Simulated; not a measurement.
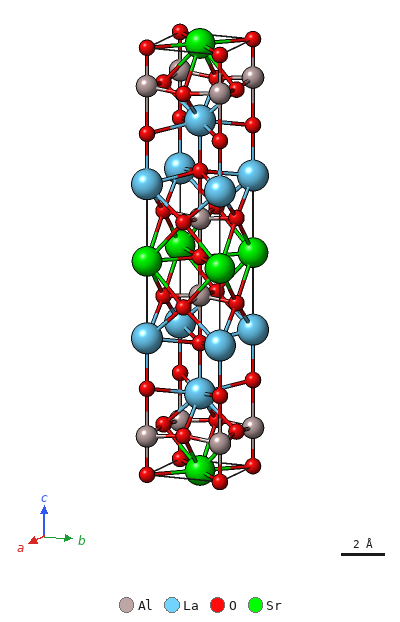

The structure as given in the input (ball-and-stick view of the cell 2 times as large as that of the calculation, set on its symmetry axes, seen slightly off an axis).

# Geometry relaxation of SrLa2Al2O7 (part 1 of 3)

SrLa2Al2O7 (I4/mmm, 12 atoms in the cell), computed with DFT PBE, scalar-relativistic, plane waves, PAW, no spin polarisation.

The structure derives from a Materials Project entry.

### What the program printed
```
basis.fft_grid_basis auto: the FFT boxes are laid along the combinations [[1, -1, 0], [0, 1, 0], [1, 0, 1]] of the cell's own vectors, 5.368, 10.710 and 3.796 Å long. The dense box has 36×72×27 points. Along the cell's own vectors, as sized, it would have 72×72×72, 5.33 times as many. Of the 16 symmetry operations that the crystal satisfies within crystal.symmetry.tolerance (time reversal apart; of a slab, those that keep its plane) the dense box along the cell's own vectors carries 16, and the one as laid loses 14 of those. basis.fft_grid_basis: typed keeps the cell's own vectors: state it where this run's energies or levels are differenced outside the engine with another run's, or held beside a run that keeps those vectors. Those combinations have planes normal to reciprocal vector 3, as the cell's own vectors have. Each planar average written beside output.write_density, output.write_potential has a row for each plane of the box: 27. The volumetric files lie along those combinations, not along the cell's own vectors: a cube or XSF file states them, and fields.json those of NumPy files.
Engine: dft, x86_64-unknown-linux-gnu
Pseudopotentials: kind: paw
Pseudopotential: Al, paw, valence charge 3, recommended cutoff 420 eV (normal), Al.paw
Pseudopotential: La, paw, valence charge 11, recommended cutoff 420 eV (normal), La.paw
Pseudopotential: O, paw, valence charge 6, recommended cutoff 420 eV (normal), O.paw
Pseudopotential: Sr, paw, valence charge 10, recommended cutoff 420 eV (normal), Sr.paw
Functional definition: PBE
  parameter kappa = 0.804
  parameter beta = 0.06672455060314922
  exchange = pbe_x(kappa = kappa, mu = beta*pi^2/3)
  correlation = pbe_c(beta = beta)
Crystal: 12 atoms, lattice volume = 149.407 Å³
Basis set: ecut = 420 eV, 2911 PW (Γ), FFT grids on a1−a2, a2, a1+a3, exchange–correlation on 72×144×54 points (8 copies of the dense FFT grid, shifted against one another)
Bands: 52, of which v1, the nominal top of the filled ones, is band 40 counted from 1 (39 counted from 0)
Symmetry: 16 space group operations
Space group: I4/mmm (ITA 139), of the structure as read, at distance tolerance 5.3e-5 Å
k-points: 59 of 512
Non-local potential: Al, projectors of the file, l = 0: 2, l = 1: 2, l = 2: 1
Non-local potential: La, projectors of the file, l = 0: 3, l = 1: 2, l = 2: 2, l = 3: 3
Non-local potential: O, projectors of the file, l = 0: 2, l = 1: 2, l = 2: 1
Non-local potential: Sr, projectors of the file, l = 0: 3, l = 1: 2, l = 2: 2
PAW form: soft (Blöchl's): semilocal exchange-correlation on the pseudo side does not see the compensation charge
PAW one-centre angular grid: Al, 110 points (default); XC on 64 Gauss nodes
PAW one-centre angular grid: La, 590 points (default); XC on 64 Gauss nodes
PAW one-centre angular grid: O, 110 points (default); XC on 64 Gauss nodes
PAW one-centre angular grid: Sr, 110 points (default); XC on 64 Gauss nodes
Initial density: superposition of atomic densities (neutral atoms: chi_scale 0, normalization atom), corrected by the library's trained network
Initial wavefunctions: pseudopotential atomic-orbital guess
Functional: x = pbe(κ = 0.804, μ = 0.2195149727645171), c = pbe(β = 0.06672455060314922)
SCF iter   1: F=—  HF=-21112.429955 eV  |F-HF|=—  |Δ(HF+E_count)|=         —  Δρ=3.85e-3  dr2=8.08e-2  ethr=1.77e-3  ⟨swp⟩=7.8  Hψ=13857  notcnv=0
preconditioner: auto → Resta (q_TF=auto, 2.459 Å⁻¹)  ε∞=5.3  [insulator: Δε(μ)=3.109 eV  Ē_g=12.630 eV  σ=0.020 eV  W_gap=1.00  n_scr=44 (ndim 8)  ℏωp=26.1 eV  f_vac=0.000  D(μ)=0.00/eV (n_scr^D=0)  ε∞_Penn≈5.3]
SCF iter   2: F=—  HF=-21112.421989 eV  |F-HF|=—  |Δ(HF+E_count)|=   7.97e-3  Δρ=2.29e-3  dr2=1.83e-2  ethr=1.01e-4  ⟨swp⟩=3.1  Hψ=5230  notcnv=0  defer=245
SCF iter   3: F=—  HF=-21112.419223 eV  |F-HF|=—  |Δ(HF+E_count)|=   2.77e-3  Δρ=1.12e-3  dr2=6.41e-3  ethr=2.29e-5  ⟨swp⟩=2.9  Hψ=4804  notcnv=0  defer=275
SCF iter   4: F=—  HF=-21112.417891 eV  |F-HF|=—  |Δ(HF+E_count)|=   1.33e-3  Δρ=5.17e-4  dr2=3.63e-4  ethr=8.01e-6  ⟨swp⟩=2.9  Hψ=4946  notcnv=0  defer=275
SCF iter   5: F=—  HF=-21112.417846 eV  |F-HF|=—  |Δ(HF+E_count)|=   4.56e-5  Δρ=2.53e-4  dr2=8.22e-5  ethr=4.53e-7  ⟨swp⟩=2.0  Hψ=4892  notcnv=0  defer=275
SCF iter   6: F=—  HF=-21112.417372 eV  |F-HF|=—  |Δ(HF+E_count)|=   4.74e-4  Δρ=5.42e-5  dr2=4.48e-6  ethr=1.03e-7  ⟨swp⟩=2.0  Hψ=4985  notcnv=0  defer=275
SCF iter   7: F=—  HF=-21112.417374 eV  |F-HF|=—  |Δ(HF+E_count)|=   1.90e-6  Δρ=2.36e-5  dr2=7.06e-7  ethr=5.60e-9  ⟨swp⟩=2.0  Hψ=5053  notcnv=0  defer=275
SCF iter   8: F=—  HF=-21112.417374 eV  |F-HF|=—  |Δ(HF+E_count)|=   1.47e-7  Δρ=1.16e-5  dr2=1.72e-7  ethr=8.83e-10  ⟨swp⟩=2.0  Hψ=4988  notcnv=0  defer=275
SCF iter   9: F=-21112.417374 eV  HF=-21112.417374 eV  |F-HF|=8.43e-9  |Δ(HF+E_count)|=   9.44e-9  Δρ=2.72e-6  dr2=1.24e-8  ethr=1.25e-10  ⟨swp⟩=16.0  Hψ=24585  notcnv=0
SCF 1 converged in 9 iterations: F = -21112.417374 eV  dr2 = 1.24e-8
  greatest PAW one-centre occupation: 0.987 electrons in one spin orbital (limit 2), on the Sr atom at site 11 (counted from 0), in its partial waves of l = 0
relax step   1: F+E_penalty+E_count = -21112.41737374 eV  Δ(F+E_penalty+E_count) = +0.000e0 eV  max|allowed force component| = 5.560e-2 eV/Å  Δτ_max = 0.0000 Å  P = -1.788 GPa  Ω = 149.407 Å³  (9 SCF iters, dr2 threshold 1.00e-7 eV, accepted)
Crystal: 12 atoms, lattice volume = 147.566 Å³
Basis set: ecut = 420 eV, 2871 PW (Γ), FFT grids on a1−a2, a2, a1+a3, exchange–correlation on 72×144×54 points (8 copies of the dense FFT grid, shifted against one another)
Initial density: handed on by an earlier stage of this run
Initial wavefunctions: those handed on with the density
iter 1 solved again at ethr=4.15e-6 eV; its pass at ethr=3.10e-3 eV (dr2=3.32e-3 eV) is discarded
SCF iter   1: F=—  HF=-21112.427590 eV  |F-HF|=—  |Δ(HF+E_count)|=         —  Δρ=1.52e-3  dr2=3.47e-3  ethr=4.15e-6  ⟨swp⟩=2.7  Hψ=16528  notcnv=0
preconditioner: auto → Resta (q_TF=auto, 2.464 Å⁻¹)  ε∞=5.3  [insulator: Δε(μ)=3.110 eV  Ē_g=12.618 eV  σ=0.020 eV  W_gap=1.00  n_scr=44 (ndim 8)  ℏωp=26.3 eV  f_vac=0.000  D(μ)=0.00/eV (n_scr^D=0)  ε∞_Penn≈5.3]
SCF iter   2: F=—  HF=-21112.426857 eV  |F-HF|=—  |Δ(HF+E_count)|=   7.33e-4  Δρ=6.46e-4  dr2=8.10e-4  ethr=4.15e-6  ⟨swp⟩=2.4  Hψ=5517  notcnv=0
SCF iter   3: F=—  HF=-21112.426285 eV  |F-HF|=—  |Δ(HF+E_count)|=   5.72e-4  Δρ=3.22e-4  dr2=1.50e-4  ethr=1.01e-6  ⟨swp⟩=2.1  Hψ=4590  notcnv=0
SCF iter   4: F=—  HF=-21112.426272 eV  |F-HF|=—  |Δ(HF+E_count)|=   1.29e-5  Δρ=9.57e-5  dr2=1.08e-5  ethr=1.87e-7  ⟨swp⟩=2.1  Hψ=4767  notcnv=0
SCF iter   5: F=—  HF=-21112.426274 eV  |F-HF|=—  |Δ(HF+E_count)|=   1.91e-6  Δρ=5.67e-5  dr2=3.52e-6  ethr=1.35e-8  ⟨swp⟩=2.0  Hψ=5036  notcnv=0
SCF iter   6: F=-21112.426275 eV  HF=-21112.426274 eV  |F-HF|=1.09e-7  |Δ(HF+E_count)|=   4.83e-8  Δρ=1.07e-5  dr2=1.95e-7  ethr=1.50e-9  ⟨swp⟩=15.4  Hψ=27453  notcnv=0
SCF 2 converged in 6 iterations: F = -21112.426275 eV  dr2 = 1.95e-7
  Residual-converged pass: ⟨swp⟩=1.0  Hψ=3304  notcnv=0  max |occ|·‖R‖ = 7.1e-9 eV (tolerance 1.0e-8 eV)  dr2=1.95e-7  dr2_onsite=1.13e-8  max |Δocc| = 0.0e0
relax step   2: F+E_penalty+E_count = -21112.42627453 eV  Δ(F+E_penalty+E_count) = -8.901e-3 eV  max|allowed force component| = 2.706e-1 eV/Å  Δτ_max = 0.0134 Å  P = +0.456 GPa  Ω = 147.566 Å³  energy of the carried Pulay correction = +6.508e-3 eV  (6 SCF iters, dr2 threshold 1.20e-6 eV, accepted)
Crystal: 12 atoms, lattice volume = 147.656 Å³
iter 1 solved again at ethr=3.92e-6 eV; its pass at ethr=3.10e-3 eV (dr2=3.13e-3 eV) is discarded
SCF iter   1: F=—  HF=-21112.432459 eV  |F-HF|=—  |Δ(HF+E_count)|=         —  Δρ=1.43e-3  dr2=3.18e-3  ethr=3.92e-6  ⟨swp⟩=2.9  Hψ=13846  notcnv=0
preconditioner: auto → Resta (q_TF=auto, 2.463 Å⁻¹)  ε∞=5.4  [insulator: Δε(μ)=2.862 eV  Ē_g=12.567 eV  σ=0.020 eV  W_gap=1.00  n_scr=44 (ndim 8)  ℏωp=26.3 eV  f_vac=0.000  D(μ)=0.00/eV (n_scr^D=0)  ε∞_Penn≈5.4]
SCF iter   2: F=—  HF=-21112.431829 eV  |F-HF|=—  |Δ(HF+E_count)|=   6.29e-4  Δρ=6.70e-4  dr2=5.65e-4  ethr=3.92e-6  ⟨swp⟩=2.3  Hψ=5350  notcnv=0
SCF iter   3: F=—  HF=-21112.431275 eV  |F-HF|=—  |Δ(HF+E_count)|=   5.55e-4  Δρ=3.21e-4  dr2=1.58e-4  ethr=7.06e-7  ⟨swp⟩=2.0  Hψ=4977  notcnv=0
SCF iter   4: F=—  HF=-21112.431247 eV  |F-HF|=—  |Δ(HF+E_count)|=   2.78e-5  Δρ=7.27e-5  dr2=7.34e-6  ethr=1.97e-7  ⟨swp⟩=2.0  Hψ=4634  notcnv=0
SCF iter   5: F=—  HF=-21112.431247 eV  |F-HF|=—  |Δ(HF+E_count)|=   1.04e-7  Δρ=4.61e-5  dr2=2.46e-6  ethr=1.50e-9  ⟨swp⟩=16.8  Hψ=33434  notcnv=0
SCF iter   6: F=-21112.431246 eV  HF=-21112.431246 eV  |F-HF|=2.27e-8  |Δ(HF+E_count)|=   5.02e-7  Δρ=8.02e-6  dr2=7.72e-8  ethr=1.50e-9  ⟨swp⟩=11.8  Hψ=24179  notcnv=0
SCF 3 converged in 6 iterations: F = -21112.431246 eV  dr2 = 7.72e-8
relax step   3: F+E_penalty+E_count = -21112.43124617 eV  Δ(F+E_penalty+E_count) = -4.972e-3 eV  max|allowed force component| = 1.380e-1 eV/Å  Δτ_max = 0.0167 Å  P = +0.140 GPa  Ω = 147.656 Å³  energy of the carried Pulay correction = +6.191e-3 eV  (6 SCF iters, dr2 threshold 1.20e-6 eV, accepted)
Crystal: 12 atoms, lattice volume = 147.920 Å³
iter 1 solved again at ethr=1.35e-6 eV; its pass at ethr=3.10e-3 eV (dr2=1.08e-3 eV) is discarded
SCF iter   1: F=—  HF=-21112.432214 eV  |F-HF|=—  |Δ(HF+E_count)|=         —  Δρ=7.09e-4  dr2=1.07e-3  ethr=1.35e-6  ⟨swp⟩=2.4  Hψ=12698  notcnv=0
preconditioner: auto → Resta (q_TF=auto, 2.463 Å⁻¹)  ε∞=5.4  [insulator: Δε(μ)=2.960 eV  Ē_g=12.558 eV  σ=0.020 eV  W_gap=1.00  n_scr=44 (ndim 8)  ℏωp=26.3 eV  f_vac=0.000  D(μ)=0.00/eV (n_scr^D=0)  ε∞_Penn≈5.4]
SCF iter   2: F=—  HF=-21112.431558 eV  |F-HF|=—  |Δ(HF+E_count)|=   6.57e-4  Δρ=3.20e-4  dr2=1.97e-4  ethr=1.34e-6  ⟨swp⟩=2.0  Hψ=4423  notcnv=0
SCF iter   3: F=—  HF=-21112.431526 eV  |F-HF|=—  |Δ(HF+E_count)|=   3.21e-5  Δρ=1.80e-4  dr2=5.48e-5  ethr=2.46e-7  ⟨swp⟩=2.0  Hψ=4834  notcnv=0
SCF iter   4: F=-21112.431517 eV  HF=-21112.431517 eV  |F-HF|=1.37e-7  |Δ(HF+E_count)|=   8.70e-6  Δρ=3.55e-5  dr2=1.13e-6  ethr=1.49e-9  ⟨swp⟩=14.1  Hψ=31225  notcnv=0
SCF 4 converged in 4 iterations: F = -21112.431517 eV  dr2 = 1.13e-6
  Residual-converged pass: ⟨swp⟩=1.0  Hψ=3304  notcnv=0  max |occ|·‖R‖ = 7.0e-9 eV (tolerance 1.0e-8 eV)  dr2=1.13e-6  dr2_onsite=1.25e-7  max |Δocc| = 0.0e0
relax step   4: F+E_penalty+E_count = -21112.43151702 eV  Δ(F+E_penalty+E_count) = -2.709e-4 eV  max|allowed force component| = 1.705e-2 eV/Å  Δτ_max = 0.0072 Å  P = -0.141 GPa  Ω = 147.920 Å³  energy of the carried Pulay correction = +5.251e-3 eV  (4 SCF iters, dr2 threshold 1.19e-6 eV, accepted)
Crystal: 12 atoms, lattice volume = 147.842 Å³
iter 1 solved again at ethr=1.84e-8 eV; its pass at ethr=3.10e-3 eV (dr2=1.47e-5 eV) is discarded
SCF iter   1: F=—  HF=-21112.432375 eV  |F-HF|=—  |Δ(HF+E_count)|=         —  Δρ=9.29e-5  dr2=1.40e-5  ethr=1.84e-8  ⟨swp⟩=2.3  Hψ=13327  notcnv=0
preconditioner: auto → Resta (q_TF=auto, 2.463 Å⁻¹)  ε∞=5.4  [insulator: Δε(μ)=2.938 eV  Ē_g=12.554 eV  σ=0.020 eV  W_gap=1.00  n_scr=44 (ndim 8)  ℏωp=26.3 eV  f_vac=0.000  D(μ)=0.00/eV (n_scr^D=0)  ε∞_Penn≈5.4]
SCF iter   2: F=—  HF=-21112.431899 eV  |F-HF|=—  |Δ(HF+E_count)|=   4.75e-4  Δρ=3.56e-5  dr2=2.99e-6  ethr=1.75e-8  ⟨swp⟩=2.0  Hψ=4964  notcnv=0
SCF iter   3: F=—  HF=-21112.431899 eV  |F-HF|=—  |Δ(HF+E_count)|=   5.21e-7  Δρ=1.93e-5  dr2=6.81e-7  ethr=3.74e-9  ⟨swp⟩=2.0  Hψ=4392  notcnv=0
SCF iter   4: F=-21112.431899 eV  HF=-21112.431899 eV  |F-HF|=2.03e-8  |Δ(HF+E_count)|=   1.17e-7  Δρ=5.14e-6  dr2=4.55e-8  ethr=1.19e-10  ⟨swp⟩=9.9  Hψ=24482  notcnv=0
SCF 5 converged in 4 iterations: F = -21112.431899 eV  dr2 = 4.55e-8
relax step   5: F+E_penalty+E_count = -21112.43189856 eV  Δ(F+E_penalty+E_count) = -3.815e-4 eV  max|allowed force component| = 1.222e-2 eV/Å  Δτ_max = 0.0008 Å  P = -0.045 GPa  Ω = 147.842 Å³  energy of the carried Pulay correction = +5.528e-3 eV  (4 SCF iters, dr2 threshold 9.51e-8 eV, accepted)
Crystal: 12 atoms, lattice volume = 147.803 Å³
iter 1 solved again at ethr=1.46e-8 eV; its pass at ethr=3.10e-3 eV (dr2=1.17e-5 eV) is discarded
SCF iter   1: F=—  HF=-21112.432565 eV  |F-HF|=—  |Δ(HF+E_count)|=         —  Δρ=8.77e-5  dr2=1.08e-5  ethr=1.46e-8  ⟨swp⟩=3.0  Hψ=13407  notcnv=0
preconditioner: auto → Resta (q_TF=auto, 2.463 Å⁻¹)  ε∞=5.4  [insulator: Δε(μ)=2.940 eV  Ē_g=12.557 eV  σ=0.020 eV  W_gap=1.00  n_scr=44 (ndim 8)  ℏωp=26.3 eV  f_vac=0.000  D(μ)=0.00/eV (n_scr^D=0)  ε∞_Penn≈5.4]
SCF iter   2: F=—  HF=-21112.432091 eV  |F-HF|=—  |Δ(HF+E_count)|=   4.74e-4  Δρ=4.40e-5  dr2=3.05e-6  ethr=1.36e-8  ⟨swp⟩=2.0  Hψ=5119  notcnv=0
SCF iter   3: F=—  HF=-21112.432091 eV  |F-HF|=—  |Δ(HF+E_count)|=   4.81e-7  Δρ=2.28e-5  dr2=8.13e-7  ethr=3.82e-9  ⟨swp⟩=2.0  Hψ=4242  notcnv=0
SCF iter   4: F=—  HF=-21112.432091 eV  |F-HF|=—  |Δ(HF+E_count)|=   1.33e-7  Δρ=6.74e-6  dr2=4.47e-8  ethr=1.02e-9  ⟨swp⟩=2.0  Hψ=4716  notcnv=0
SCF iter   5: F=-21112.432091 eV  HF=-21112.432091 eV  |F-HF|=6.95e-10  |Δ(HF+E_count)|=   1.54e-9  Δρ=2.92e-6  dr2=7.79e-9  ethr=2.56e-11  ⟨swp⟩=11.1  Hψ=21636  notcnv=0
SCF 6 converged in 5 iterations: F = -21112.432091 eV  dr2 = 7.79e-9
relax step   6: F+E_penalty+E_count = -21112.43209081 eV  Δ(F+E_penalty+E_count) = -1.923e-4 eV  max|allowed force component| = 3.508e-3 eV/Å  Δτ_max = 0.0009 Å  P = +0.004 GPa  Ω = 147.803 Å³  energy of the carried Pulay correction = +5.668e-3 eV  (5 SCF iters, dr2 threshold 2.05e-8 eV, accepted)
Crystal: 12 atoms, lattice volume = 147.811 Å³
iter 1 solved again at ethr=7.09e-9 eV; its pass at ethr=3.10e-3 eV (dr2=5.67e-6 eV) is discarded
SCF iter   1: F=—  HF=-21112.432554 eV  |F-HF|=—  |Δ(HF+E_count)|=         —  Δρ=6.82e-5  dr2=5.17e-6  ethr=7.09e-9  ⟨swp⟩=3.0  Hψ=15110  notcnv=0
preconditioner: auto → Resta (q_TF=auto, 2.463 Å⁻¹)  ε∞=5.4  [insulator: Δε(μ)=2.936 eV  Ē_g=12.557 eV  σ=0.020 eV  W_gap=1.00  n_scr=44 (ndim 8)  ℏωp=26.3 eV  f_vac=0.000  D(μ)=0.00/eV (n_scr^D=0)  ε∞_Penn≈5.4]
SCF iter   2: F=—  HF=-21112.432080 eV  |F-HF|=—  |Δ(HF+E_count)|=   4.74e-4  Δρ=3.63e-5  dr2=1.56e-6  ethr=6.47e-9  ⟨swp⟩=2.0  Hψ=5149  notcnv=0
SCF iter   3: F=—  HF=-21112.432080 eV  |F-HF|=—  |Δ(HF+E_count)|=   1.50e-7  Δρ=1.81e-5  dr2=3.61e-7  ethr=1.95e-9  ⟨swp⟩=2.0  Hψ=4919  notcnv=0
SCF iter   4: F=—  HF=-21112.432080 eV  |F-HF|=—  |Δ(HF+E_count)|=   5.45e-8  Δρ=4.18e-6  dr2=1.97e-8  ethr=4.51e-10  ⟨swp⟩=2.0  Hψ=5227  notcnv=0
SCF iter   5: F=—  HF=-21112.432080 eV  |F-HF|=—  |Δ(HF+E_count)|=   6.40e-9  Δρ=2.56e-6  dr2=8.33e-9  ethr=8.57e-12  ⟨swp⟩=9.9  Hψ=19942  notcnv=0
SCF iter   6: F=-21112.432080 eV  HF=-21112.432080 eV  |F-HF|=1.75e-10  |Δ(HF+E_count)|=  9.09e-10  Δρ=7.46e-7  dr2=6.88e-10  ethr=8.57e-12  ⟨swp⟩=8.0  Hψ=16936  notcnv=0
SCF 7 converged in 6 iterations: F = -21112.432080 eV  dr2 = 6.88e-10
```

Cost: the PBE cell relaxation behind this (12 atoms in its input) took 41 s (wall time) on 8 threads of AMD EPYC 7B13 (Zen 3), with a peak memory of 1.1 GiB. Launch command: `dft run input.yaml --threads 8 --pin off --max-ram 14336MiB --backend cpu --events-out ev --progress --plain --runs-dir out`. The host was shared, and the program was a development build.
